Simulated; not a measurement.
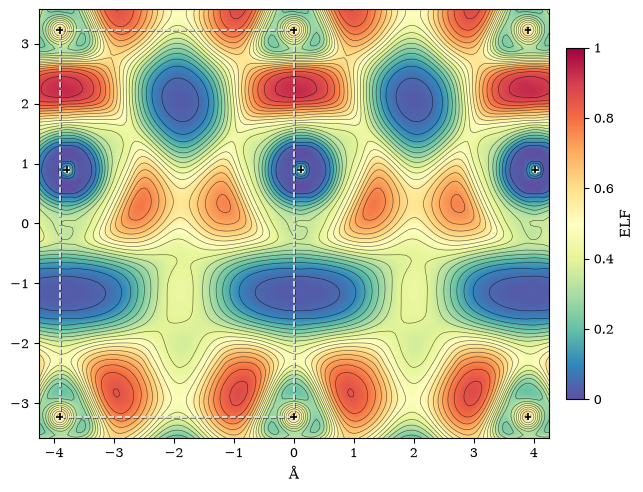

The electron localisation function on a plane through atoms (crosses mark nuclei in the plane).

Method: DFT r2SCAN, scalar-relativistic, plane waves, PAW.

Candidates:
A. CuO, a = 2.89 Å, b = 2.89 Å, c = 5.16 Å, α = 90.00°, β = 90.00°, γ = 90.19°. Space group Cccm; a structure from a database of computed crystals, not necessarily the ambient phase; spin-polarised.
B. SiGe, a = 3.90 Å, b = 3.90 Å, c = 6.45 Å, α = 90.00°, β = 90.00°, γ = 120.00°. Space group P1; a structure from a database of computed crystals, not necessarily the ambient phase; changed on purpose from its base cell (all Si atoms moved -0.150 Å, as atom 1 along Cartesian [1 1 1]); not relaxed (largest force 1.8 eV/Å).

Which system is this?

Candidate B: SiGe on the (100) plane of the conventional cell, which holds Si and Ge. Si–Ge (2.33 Å): the ELF peaks at about 0.95 between the atoms: a shared electron pair.

Cost: one of the runs behind this, the r2SCAN single point (4 atoms in its input), needed 54 s on one thread of Intel Xeon 6975P-C (Granite Rapids), with a peak memory of 0.92 GiB. The host was shared with other jobs. The program was a development build.
